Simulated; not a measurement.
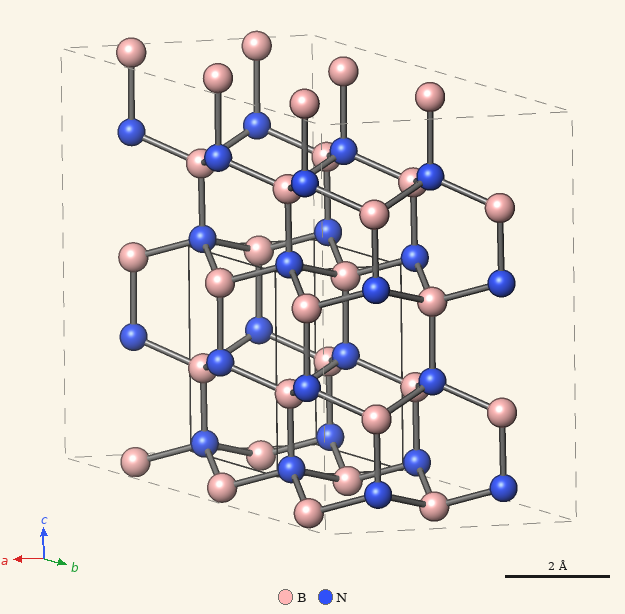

Ball-and-stick representation of a periodic structure, projected from a general direction. The solid frame is a single unit cell within a 2×3×2 block. Cell: a = 2.482 Å, b = 2.526 Å, c = 4.130 Å, α = 90.00°, β = 89.42°, γ = 120.59°.

- Chemical formula BN.
- Strictly the space group is Cm (No. 8, within 0.01 Å). It is a distorted form of a primitive hexagonal structure, space group P6_3mc (No. 186) within 0.25 Å: wurtzite.
- One cell contains 2 B, 2 N, 4 atoms in all.
- The B atoms are each bonded to four N in a tetrahedral arrangement at about 1.5 to 1.6 Å. About every N there are four B in a tetrahedral arrangement at about 1.5 to 1.6 Å.
- The bonds build a three-dimensional framework.

The initial geometry was a structure listed in the Materials Project. The cell was then strained or its atoms displaced on purpose. It was run through an electronic-structure code as a DFT input.

At this level of theory the cell isn't at rest (compressed, at 30 GPa and force components up to 1.5 eV/Å), so its distances can differ from those at equilibrium, the more so the softer the solid.

Time and hardware: the PBE single point behind this (4 atoms in its input) needed 29 s of wall time on one thread (processor not recorded). The command was `dft run input.yaml --threads 1 --pin off --max-ram 1331MiB --backend cpu --events-out ev --progress --plain --runs-dir out`. The program was a development build.
